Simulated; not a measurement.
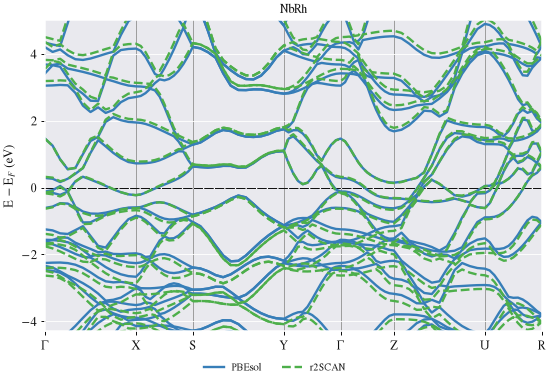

Band structures of NbRh, space group Pmma (No. 51), 4 atoms in the cell (a = 4.51 Å, b = 2.81 Å, c = 4.81 Å, α = 90.00°, β = 90.00°, γ = 90.00°), by two methods on the same cell. Each is counted from its own Fermi level.

How do the methods compare?

Both give a metal. Levels within 1 eV of the Fermi level in either run differ by 0.04 eV on average and by 0.14 eV at most (between Y and Γ). Filled levels 1 to 5 eV under it lie 0.16 eV higher on average in PBEsol than in r2SCAN.

Settings. PBEsol: all-electron LAPW, no spin polarisation, no spin-orbit coupling, 6×9×6 k mesh, Fermi-Dirac smearing of 0.05 eV. r2SCAN: all-electron LAPW, no spin polarisation, no spin-orbit coupling, 6×9×6 k mesh, Fermi-Dirac smearing of 0.05 eV.

In reduced coordinates of the cell that was run, X is (0, −0.5, 0), S is (−0.5, −0.5, 0), Y is (−0.5, 0, 0), Z is (0, 0, −0.5), U is (0, −0.5, −0.5) and R is (−0.5, −0.5, −0.5). The cell is at 6 GPa in r2SCAN and 2 GPa in PBEsol.

Wall-clock times with 4 atoms in the input: PBEsol band structure, 61 s; r2SCAN band structure, 64 s. They ran on 2 threads of Arm Neoverse V2. The times give a sense of scale, and aren't a controlled comparison. The hosts were shared, and the program was a development build.
